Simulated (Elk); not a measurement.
# Bi (C2/m) in Elk: reference runs

Reference runs on Bi: the cell as given and a disturbed copy.

Program: Elk 11.2.3 (patched build). These are calculated values, not measurements. Logs are shortened: lines on timing, memory, paths and dates and some standing lists are left out, and cuts for length are marked.

## 1. The crystal as given

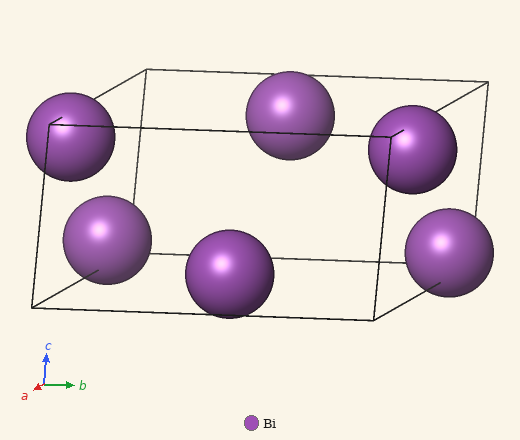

The structure, seen slightly off an axis (bismuth purple).

This isn't the form of Bi at room conditions, which is rhombohedral.

## 2. Single point, PBE

File elk.in:

```
tasks
  0
  33
  43
  53

xctype
  20

rgkmax
  10.0

gmaxvr
  20.0

lmaxapw
  10

lmaxo
  10

nrmtscf
  1.5

nxlo
  2

lorbcnd
  .true.

nempty
  8

epspot
  1e-06

epsengy
  1e-05

maxscl
  120

stype
  3

swidth
  0.001837466

tforce
  .true.

plot3d
  0 0 0
  1 0 0
  0 1 0
  0 0 1
  24 24 17

tshift
  .false.

sppath
  './'

avec
  6.59249477892 -5.91971448403 0.00000000000
  6.59249477892 5.91971448403 0.00000000000
  -2.38149900267 0.00000000000 5.88375677533

atoms
  1
  'Bi.in'
  2
  0.7530610000 0.7530610000 0.8573820000   0.000 0.000 0.000
  0.2469390000 0.2469390000 0.1426180000   0.000 0.000 0.000

ngridk
  6 6 9
```

File Bi.in:

```
 'Bi'                                       : spsymb
 'bismuth'                                  : spname
  -83.0000                                  : spzn
   380947.9285                              : spmass
  0.219529E-06    2.8000    49.7254    700    : rminsp, rmt, rmaxsp, nrmt
  24                                        : nstsp
   1   0   1   2.00000  T                   : nsp, lsp, ksp, occsp, spcore
   2   0   1   2.00000  T
   2   1   1   2.00000  T
   2   1   2   4.00000  T
   3   0   1   2.00000  T
   3   1   1   2.00000  T
   3   1   2   4.00000  T
   3   2   2   4.00000  T
   3   2   3   6.00000  T
   4   0   1   2.00000  T
   4   1   1   2.00000  T
   4   1   2   4.00000  T
   4   2   2   4.00000  T
   4   2   3   6.00000  T
   4   3   3   6.00000  T
   4   3   4   8.00000  T
   5   0   1   2.00000  T
   5   1   1   2.00000  T
   5   1   2   4.00000  T
   5   2   2   4.00000  F
   5   2   3   6.00000  F
   6   0   1   2.00000  F
   6   1   1   1.00000  F
   6   1   2   2.00000  F
   1                                        : apword
    0.1500   0  F                           : apwe0, apwdm, apwve
   0                                        : nlx
   5                                        : nlorb
   0   2                                    : lorbl, lorbord
    0.1500   0  F                           : lorbe0, lorbdm, lorbve
    0.1500   1  F
   1   2                                    : lorbl, lorbord
    0.1500   0  F                           : lorbe0, lorbdm, lorbve
    0.1500   1  F
   2   2                                    : lorbl, lorbord
    0.1500   0  F                           : lorbe0, lorbdm, lorbve
    0.1500   1  F
   2   2                                    : lorbl, lorbord
    0.1500   0  F                           : lorbe0, lorbdm, lorbve
   -0.9498   0  T
   0   2                                    : lorbl, lorbord
    0.1500   0  F                           : lorbe0, lorbdm, lorbve
   -0.5393   0  T
```

Potentials or basis: APW+lo converged.

Run with:

```sh
OMP_NUM_THREADS=2 elk
```

INFO.OUT:

```text
┌─────────────────────────┐
│ Elk code version 11.2.3 │
└─────────────────────────┘

All units are atomic (Hartree, Bohr, etc.)

┌─────────────────────────────────────────────────┐
│ Ground-state run starting from atomic densities │
└─────────────────────────────────────────────────┘

Lattice vectors :
   6.592494779      -5.919714484       0.000000000
   6.592494779       5.919714484       0.000000000
  -2.381499003       0.000000000       5.883756775

Reciprocal lattice vectors :
  0.4765407875     -0.5307000299      0.1928838077
  0.4765407875      0.5307000299      0.1928838077
  -0.000000000       0.000000000       1.067886649

Unit cell volume      :    459.2352986
Brillouin zone volume :   0.5401375160

Muffin-tin inner radius fraction :   0.1000000000E-01

Nuclei treated as point charges

Species : 1 (Bi)
 parameters loaded from : Bi.in
 name : bismuth
 nuclear charge    :   -83.00000000
 electronic charge :    83.00000000
 atomic mass :    380947.9285
 muffin-tin radius :    2.800000000
 number of radial points in muffin-tin :   1049
 inner part over the whole radius :   0.9974849821E-02
 number on inner part of muffin-tin    :    761
 approximate nuclear radius :   0.1052171418E-03
 number of mesh points to nuclear radius :    412
 atomic positions (lattice), magnetic fields (Cartesian) :
  1 :  -0.24693900 -0.24693900 -0.14261800    0.00000000  0.00000000  0.00000000
  2 :   0.24693900  0.24693900  0.14261800    0.00000000  0.00000000  0.00000000

Total number of atoms per unit cell :    2
Total muffin-tin volume :    183.9046452
 ratio of muffin-tin to unit cell volume :   0.4004584267

Spin treatment :
 spin-unpolarised

Number of Bravais lattice symmetries :    4
Number of crystal symmetries         :    4
Crystal has inversion symmetry
Real symmetric eigensolver will be used

k-point grid :      6     6     9
k-point offset :    0.000000000       0.000000000       0.000000000
k-point set is reduced with full crystal symmetry group
Total number of k-points :       97

Muffin-tin radius times maximum |G+k| :    10.00000000
 using average radius
Maximum |G+k| for APW functions       :    3.571428571
Maximum (1/2)|G+k|²                   :    6.377551020
Maximum |G| for potential and density :    20.00000000
Constant for pseudocharge density :   14
 order of it for each species :   21
 order of it for pair densities of each species (exact exchange by exxq0 0: 25) :   19
Radial integration step length :    1

G-vector grid sizes :     60    60    42
Number of G-vectors :    61999

Maximum angular momentum used for
 APW functions            :   10
 outer part of muffin-tin :   10
 inner part of muffin-tin :    2

Total nuclear charge    :   -166.0000000
Total core charge       :    136.0000000
Total valence charge    :    30.00000000
Total excess charge     :    0.000000000
Total electronic charge :    166.0000000

Effective Wigner radius, rₛ :   0.8708556790

Number of empty states         :     16
Total number of valence states :     32
Total number of core states    :    136

Conduction state local-orbitals added automatically
Third-order local-orbitals added for an l without core states : F
Total number of local-orbitals :    304

Exchange-correlation functional :     20     0     0
 Perdew-Burke-Ernzerhof, Phys. Rev. Lett. 77, 3865 (1996)
 gradient requirement :    1
 generalised gradient approximation (GGA)

Smearing type :    3
 Fermi-Dirac
Smearing width :   0.1837466000E-02
Effective electronic temperature (K) :    580.2258717

Mixing type :    3
 Broyden mixing, J. Phys. A: Math. Gen. 17, L317 (1984)

Kohn-Sham potential initialised from atomic data

┌──────────────────────────────┐
│ Self-consistent loop started │
└──────────────────────────────┘

┌─────────────────┐
│ Loop number : 1 │
└─────────────────┘

Energies :
 Fermi                       :     0.89994161127579E-01
 sum of occupied eigenvalues :     -26771.350280464
 electron kinetic            :      50492.104340987
 core electron kinetic       :      50197.691442300
 Coulomb                     :     -92858.554556461
 Coulomb potential           :     -76203.710364438
 nuclear-nuclear             :     -3214.2151932045
 electron-nuclear            :     -103133.62473161
 Madelung                    :     -54756.699374242
 xc potential                :     -1059.7442570128
 exchange                    :     -787.13308373755
 correlation                 :     -10.238944648572
 electron entropic           :    -0.29898878787708E-03
 total energy                :     -43163.822542849

Density of states at Fermi energy :    25.99738792
 (states/Hartree/unit cell)

Estimated indirect band gap :   0.1559476157E-02
 from k-point 54 to k-point 5
Estimated direct band gap   :   0.1094088724E-01
 at k-point 44

Charges :
 core                        :    136.0000000
 valence                     :    30.00000000
 interstitial                :    3.804125226
 muffin-tins (core leakage)
  species : 1 (Bi)
   atom 1                    :    81.09793739     (  0.6893809603E-03)
   atom 2                    :    81.09793739     (  0.6893809603E-03)
 total in muffin-tins        :    162.1958748
 total calculated charge     :    165.9986210
 total charge                :    166.0000000
 error                       :   0.1379002128E-02

┌─────────────────┐
│ Loop number : 2 │
└─────────────────┘

Energies :
 Fermi                       :     0.91140643898398E-01
 sum of occupied eigenvalues :     -26771.202720587
 electron kinetic            :      50488.627518009
 core electron kinetic       :      50194.728897514
 Coulomb                     :     -92858.573005946
 Coulomb potential           :     -76203.648081049
 nuclear-nuclear             :     -3214.2151932045
 electron-nuclear            :     -103133.71256234
 Madelung                    :     -54756.748965421
 xc potential                :     -1056.1821575468
 exchange                    :     -787.13464067247
 correlation                 :     -10.238955396521
 electron entropic           :    -0.29896930746493E-03
 total energy                :     -43167.319382975

Density of states at Fermi energy :    25.99621855
 (states/Hartree/unit cell)

Estimated indirect band gap :   0.1573993345E-02
 from k-point 54 to k-point 5
Estimated direct band gap   :   0.1096050402E-01
 at k-point 44

Charges :
 core                        :    136.0000000
 valence                     :    30.00000000
 interstitial                :    3.803036584
 muffin-tins (core leakage)
  species : 1 (Bi)
   atom 1                    :    81.09848171     (  0.6890677576E-03)
   atom 2                    :    81.09848171     (  0.6890677576E-03)
 total in muffin-tins        :    162.1969634
 total calculated charge     :    165.9986216
 total charge                :    166.0000000
 error                       :   0.1378377279E-02

RMS change in Kohn-Sham potential (target) :   0.1285822228     (  0.1000000000E-05)
Absolute change in total energy (target)   :    3.496840126     (  0.1000000000E-04)

[... 13 loops left out; their totals and residuals stand in TOTENERGY.OUT and RMSDVS.OUT ...]

┌──────────────────┐
│ Loop number : 16 │
└──────────────────┘

Energies :
 Fermi                       :     0.23139185545369
 sum of occupied eigenvalues :     -26749.749630055
 electron kinetic            :      50492.668786262
 core electron kinetic       :      50196.173801473
 Coulomb                     :     -92858.345220641
 Coulomb potential           :     -76198.641287314
 nuclear-nuclear             :     -3214.2151932045
 electron-nuclear            :     -103136.88616357
 Madelung                    :     -54759.024576984
 xc potential                :     -1043.7771290041
 exchange                    :     -787.20284350599
 correlation                 :     -10.239150560875
 electron entropic           :    -0.30015717260550E-03
 total energy                :     -43163.118728603

Density of states at Fermi energy :    26.15540718
 (states/Hartree/unit cell)

Estimated indirect band gap :   0.1904432960E-02
 from k-point 54 to k-point 67
Estimated direct band gap   :   0.1230888918E-01
 at k-point 54

Charges :
 core                        :    136.0000000
 valence                     :    30.00000000
 interstitial                :    3.714081739
 muffin-tins (core leakage)
  species : 1 (Bi)
   atom 1                    :    81.14295913     (  0.6694084353E-03)
   atom 2                    :    81.14295913     (  0.6694084353E-03)
 total in muffin-tins        :    162.2859183
 total calculated charge     :    165.9986608
 total charge                :    166.0000000
 error                       :   0.1339245073E-02

RMS change in Kohn-Sham potential (target) :   0.8781306701E-08 (  0.1000000000E-05)
Absolute change in total energy (target)   :   0.8541086572E-05 (  0.1000000000E-04)

Convergence targets achieved

┌──────────────────┐
│ Loop number : 17 │
└──────────────────┘

Energies :
 Fermi                       :     0.23139185473814
 sum of occupied eigenvalues :     -26749.749630249
 electron kinetic            :      50492.668786015
 core electron kinetic       :      50196.173801088
 Coulomb                     :     -92858.345220469
 Coulomb potential           :     -76198.641287146
 nuclear-nuclear             :     -3214.2151932045
 electron-nuclear            :     -103136.88616336
 Madelung                    :     -54759.024576896
 xc potential                :     -1043.7771291176
 exchange                    :     -787.20284350273
 correlation                 :     -10.239150561167
 electron entropic           :    -0.30015717350293E-03
 total energy                :     -43163.118728675

Density of states at Fermi energy :    26.15540730
 (states/Hartree/unit cell)

Estimated indirect band gap :   0.1904433129E-02
 from k-point 54 to k-point 67
Estimated direct band gap   :   0.1230888950E-01
 at k-point 54

Charges :
 core                        :    136.0000000
 valence                     :    30.00000000
 interstitial                :    3.714081741
 muffin-tins (core leakage)
  species : 1 (Bi)
   atom 1                    :    81.14295913     (  0.6694084350E-03)
   atom 2                    :    81.14295913     (  0.6694084350E-03)
 total in muffin-tins        :    162.2859183
 total calculated charge     :    165.9986608
 total charge                :    166.0000000
 error                       :   0.1339245073E-02

┌──────────────────────────────┐
│ Self-consistent loop stopped │
└──────────────────────────────┘

Warning : core states of species 1 leak from the muffin-tin :   0.6694084350E-03

Wrote STATE.OUT

Warning : forces can be off the total's slope at a low rgkmax or by a GGA

Forces :
 species :    1 (Bi)
  atom :    1
   Hellmann-Feynman          :     0.04167503   -0.00000000   -0.02613003
   IBS                       :    -0.04101578    0.00000000    0.02631483
   total force               :     0.00065924   -0.00000000    0.00018480
   total magnitude           :     0.00068466
  atom :    2
   Hellmann-Feynman          :    -0.04167503    0.00000000    0.02613003
   IBS                       :     0.04101578   -0.00000000   -0.02631483
   total force               :    -0.00065924    0.00000000   -0.00018480
   total magnitude           :     0.00068466
```

Wall time 3.2 min (2 threads of Arm Neoverse V2, shared host); peak memory 0.31 GiB.

Results:

```yaml
Free_energy: -1174528.2953 eV
Largest_force: 0.035 eV/Å
Band_gap_on_the_k_mesh: none (metal or under the smearing width)
Density_of_states_at_the_Fermi_level: 0.96 states/eV per cell
```

Forces on the atoms (eV/Å):
```
Bi   0.034  0.000  0.010
Bi  -0.034  0.000 -0.010
```

The maps below are laid out on the conventional cell.

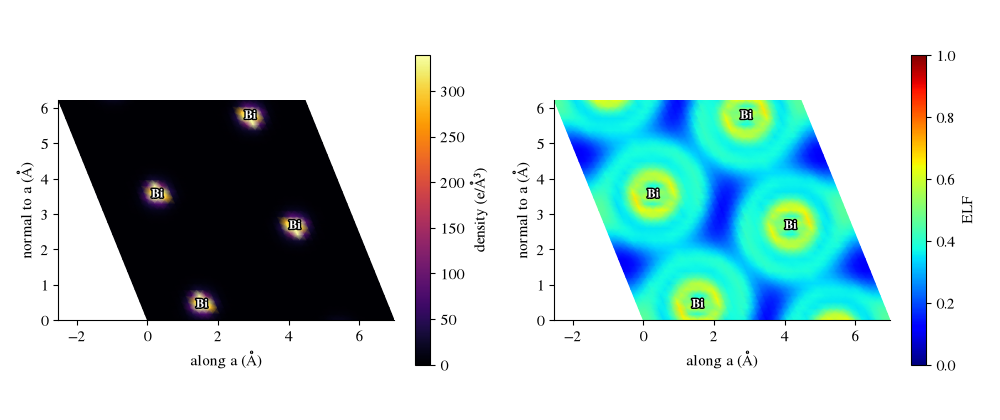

Density (left) and ELF (right) in the ac plane at y = 0.000 (fractional), which holds Bi. Only atoms in the plane are labelled; the density scale stops at 339.09 e/Å³.

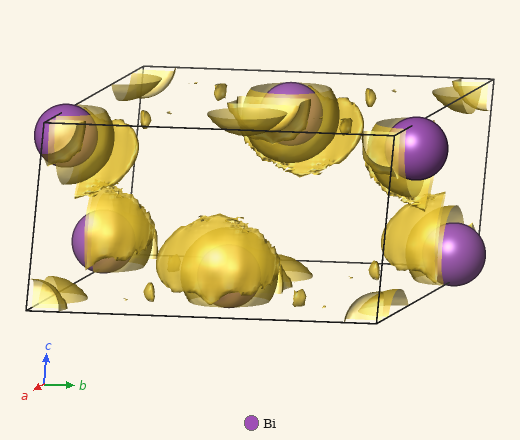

Surface of ELF = 0.40, just under the lower of the main maxima, in one cell; it is cut at the cell's faces.

Maxima of ELF: 0.46 on the Bi–Bi line, 1.6 Å from Bi.

Caveat: spin-orbit coupling is left out, which moves the levels of the heavy elements; forces at this basis size can be off by some per cent; some core charge leaks from the spheres.

## 3. Single point, PBE (atoms moved at random, drawn with an rms of 0.05 Å)

elk.in, as its differences from that of step 2:

```diff
@@ -2,5 +2,2 @@
   0
-  33
-  43
-  53
 
@@ -51,12 +48,2 @@
 
-plot3d
-  0 0 0
-  1 0 0
-  0 1 0
-  0 0 1
-  24 24 17
-
-tshift
-  .false.
-
 sppath
@@ -73,4 +60,4 @@
   2
-  0.7530610000 0.7530610000 0.8573820000   0.000 0.000 0.000
-  0.2469390000 0.2469390000 0.1426180000   0.000 0.000 0.000
+  0.7502280000 0.7515860000 0.8490970000   0.000 0.000 0.000
+  0.2471020000 0.2530770000 0.1447550000   0.000 0.000 0.000
```

Bi.in is that of step 2.

Potentials or basis: APW+lo converged.

Run with:

```sh
OMP_NUM_THREADS=2 elk
```

Wall time 4.3 min (2 threads of Arm Neoverse V2, shared host); peak memory 0.34 GiB.

The run converged. Its results:

- Free energy: -1174528.2929 eV
- Largest force: 0.090 eV/Å
- Band gap on the k mesh: none (metal or under the smearing width)
- Density of states at the Fermi level: 0.97 states/eV per cell

Forces on the atoms (eV/Å):
```
Bi   0.078  0.016  0.040
Bi  -0.078 -0.016 -0.040
```

Levels at points of the mesh, in eV from the Fermi level:
```
           k point  band 13  band 14  band 15  band 16  band 17  band 18
(0.00, 0.00, 0.00)    -3.06    -2.79     2.79     3.07     3.69     4.06
(0.50, 0.00, 0.00)    -1.06    -0.96    -0.79    -0.71     3.43     4.51
(0.00, 0.50, 0.00)    -1.10    -0.92    -0.77    -0.71     3.42     4.53
(0.50, 0.50, 0.00)    -4.92    -4.91     3.11     3.92     5.18     5.52
```

Caveat: spin-orbit coupling is left out, which moves the levels of the heavy elements; forces at this basis size can be off by some per cent; some core charge leaks from the spheres.
